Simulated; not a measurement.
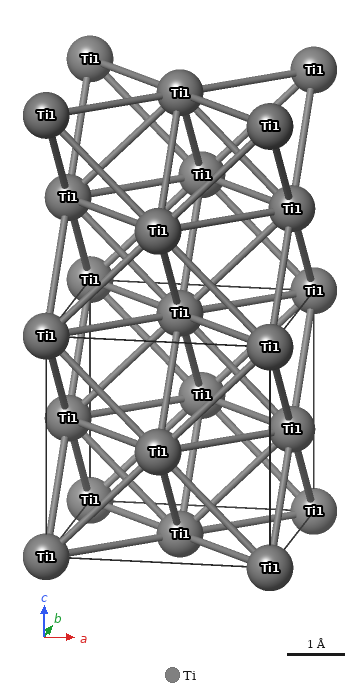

Reference structure: a symmetric starting cell of Ti. Style: ball-and-stick. Shown: the conventional cell (4 times the calculation's cell), repeated 1 × 1 × 2 with one cell outlined, slightly off an axis. Lengths and directions refer to the drawn axes.

The calculation used an electronic-structure code, DFT PBE, scalar-relativistic, plane waves, PAW. Set-up: plane-wave cutoff 420 eV; k-point mesh 16 × 16 × 16; occupations gaussian; smearing width 0.1 eV; no spin polarisation.

The variant: The cell is strained by +2.6 % along c and −6.4 % across it (volume −10.1 %), the atoms keeping their fractional coordinates. No relaxation follows. The starting cell wasn't computed here and needn't be at equilibrium, so pressure and forces aren't due to the change alone.

> What is the effect?

The pressure is 19.7 GPa (not all of it need come from the change, since the unchanged cell can be under pressure at this level too). The principal stresses (compression positive) are 17.8 GPa along c and 20.6 GPa across it. All forces vanish by symmetry. Among the bonded contacts that change: Ti–Ti 2.871 → 2.687 to 2.819 Å. The space group (tolerance 0.01 Å) goes from Fm-3m (No. 225) to I4/mmm (No. 139).

The changed structure in the same view:

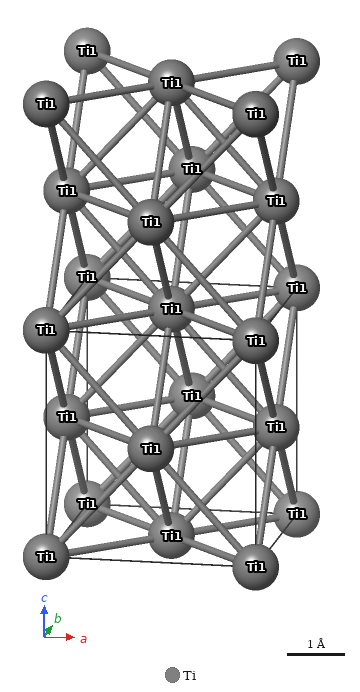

Timing: the PBE single point behind this took 2.6 s on one thread (processor not recorded). The program was a development build.
